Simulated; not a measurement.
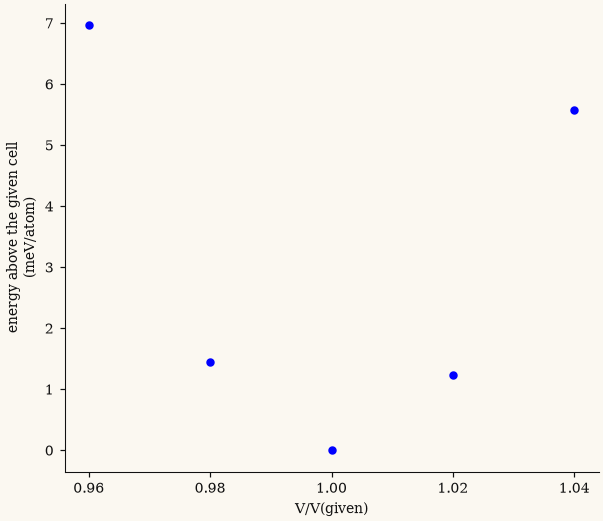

The picture above shows the energy above the given cell against V/V(given) for GeAs, space group I4mm (No. 107).

The given structure:
```xyz
2
Lattice="-1.8434 1.8434 2.9653 1.8434 -1.8434 2.9653 1.8434 1.8434 -2.9653" Properties=species:S:1:pos:R:3 pbc="T T T"
Ge    0.0000    0.0000   -0.0150
As    0.0000    0.0000    2.4703
```

Computed with an electronic-structure code: plane-wave density functional theory, PAW datasets, Gaussian smearing 0.05 eV: equation of state, the given zero-pressure cell scaled in volume with shape and atoms relaxed (as far as symmetry leaves them free). Level: r2SCAN with rVV10, no spin polarisation. The state reached is without moments.

exact exchange fraction 0; fraction rule fixed; exchange screening 0 1/Å; wave cutoff 500 eV; k mesh 8×8×8.

V(given) is 20.15 Å³/atom.

From this curve and the settings, what does the calculation give for the pressure at the same points?

The pressure falls from 3.10 GPa at V/V(given) 0.96 to −2.39 GPa at 1.04, and changes sign near 1.00.

```csv
V/V(given),pressure (GPa)
0.96,3.10
0.98,1.37
1.00,0.04
1.02,-1.13
1.04,-2.39
```

Time and hardware: 5 of the runs behind this (inputs of 2 atoms) took 7.2 to 14 s of wall time each (median 13 s), on 4 threads of Arm Neoverse V2. Launch command: `dft run input.yaml --threads 4 --pin off --max-ram 8192MiB --backend cpu --events-out ev --progress --plain --runs-dir out`. The hosts were shared, and the program was a development build.
